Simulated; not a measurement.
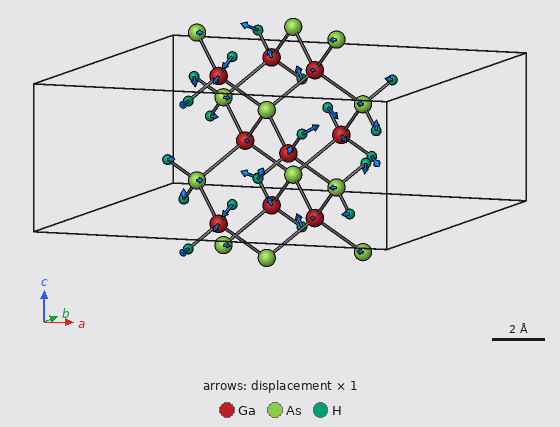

This is a relaxation of a wire of composition Ga$_{3}$As$_{3}$H$_{8}$. The starting structure is drawn; blue arrows show the displacements (the part carried along by the change of the cell is left out), at their true length.

Style: ball-and-stick. Shown: the cell of the calculation, with the vacuum cut short, slightly off an axis.

Case: wire along [0 0 1], 12 atoms a period, capped with H.

All numbers below come from DFT PBE, scalar-relativistic, plane waves, PAW.

Input file:
```yaml
crystal:
  lattice:
    - [16.5, 0.0, 0.0]
    - [0.0, 16.9, 0.0]
    - [0.0, 0.0, 5.7453845737]
  atoms:
    - { symbol: Ga, position: [0.5870512814, 0.5, 0.0] }
    - { symbol: As, position: [0.3258974372, 0.5849908961, 0.75] }
    - { symbol: As, position: [0.6741025628, 0.5849908961, 0.75] }
    - { symbol: Ga, position: [0.5870512814, 0.3300182079, 0.5] }
    - { symbol: Ga, position: [0.5870512814, 0.6699817921, 0.5] }
    - { symbol: As, position: [0.3258974372, 0.4150091039, 0.25] }
    - { symbol: As, position: [0.6741025628, 0.4150091039, 0.25] }
    - { symbol: Ga, position: [0.4129487186, 0.5, 0.5] }
    - { symbol: As, position: [0.5, 0.5849908961, 0.25] }
    - { symbol: Ga, position: [0.4129487186, 0.3300182079, 0.0] }
    - { symbol: Ga, position: [0.4129487186, 0.6699817921, 0.0] }
    - { symbol: As, position: [0.5, 0.4150091039, 0.75] }
    - { symbol: H, position: [0.2727112305, 0.5330635346, 0.9027438935] }
    - { symbol: H, position: [0.2727112305, 0.6369182575, 0.5972561065] }
    - { symbol: H, position: [0.7272887695, 0.5330635346, 0.5972561065] }
    - { symbol: H, position: [0.7272887695, 0.6369182575, 0.9027438935] }
    - { symbol: H, position: [0.6419870343, 0.2763827095, 0.6577683636] }
    - { symbol: H, position: [0.5321155285, 0.2763827095, 0.3422316364] }
    - { symbol: H, position: [0.6419870343, 0.7236172905, 0.3422316364] }
    - { symbol: H, position: [0.5321155285, 0.7236172905, 0.6577683636] }
    - { symbol: H, position: [0.2727112305, 0.4669364654, 0.0972561065] }
    - { symbol: H, position: [0.2727112305, 0.3630817425, 0.4027438935] }
    - { symbol: H, position: [0.7272887695, 0.4669364654, 0.4027438935] }
    - { symbol: H, position: [0.7272887695, 0.3630817425, 0.0972561065] }
    - { symbol: H, position: [0.3580129657, 0.2763827095, 0.8422316364] }
    - { symbol: H, position: [0.4678844715, 0.2763827095, 0.1577683636] }
    - { symbol: H, position: [0.3580129657, 0.7236172905, 0.1577683636] }
    - { symbol: H, position: [0.4678844715, 0.7236172905, 0.8422316364] }
basis:
  ecutwfc: 420
kpoints:
  mp_grid: { grid: [1, 1, 10] }
hamiltonian:
  xc: pbe
scf:
  occupations: { method: gaussian, width: 0.05 }
output:
  forces: true
  stress: true
  eigenvalues: true
  populations: true
  write_density: true
  write_potential: true
  elf: true
  volumetric_format: npy
relax:
  adjacent_minimum: "off"
  f_tol: 0.02
  max_steps: 45
  cell: { fix: [a, b, alpha, beta, gamma], stress_tol: 0.03 }
```

Launched with:
```bash
dft run input.yaml --threads 4 --pin off --max-ram 9216MiB --backend cpu --events-out ev --progress --plain --runs-dir out
```

Q: What did the optimiser do to the structure, and how much energy did it gain?

A: The energy falls by 1.980 eV per cell of the calculation in 8 accepted moves (9 points after the start). Largest force component: 1 eV/Å at the start, 0.02 eV/Å at the end. The SCF was repeated once at an unchanged geometry on a basis and grid sized afresh for the cell, which shifted the energy by 16.8 meV per cell of the calculation at most. The largest moves relative to the structure's centre, 0.82 Å, are those of H17, H19, H25 and H27. Largest moves by element: H 0.82 Å, Ga 0.41 Å, As 0.30 Å. Along the periodic axis the drawn cell goes c 5.745 → 6.051 Å (+5.3 %). Among the contacts that change: As2–Ga11 2.488 → 2.572 Å, Ga1–As12 2.488 → 2.453 Å, As9–Ga11 2.488 → 2.505 Å, As2–Ga8 2.488 → 2.502 Å. Bond angles that change, for instance: H27–Ga11–H28 109.5° → 125.7°, Ga8–As2–Ga11 109.5° → 125.4°, H13–As2–H14 109.5° → 96.6°.

Timing: the PBE cell relaxation behind this (28 atoms in its input) took 6.9 min on 4 threads of Intel Xeon Platinum 8259CL (Skylake/Cascade Lake), with a peak memory of 4.3 GiB. The host was shared with other jobs. The program was a development build.
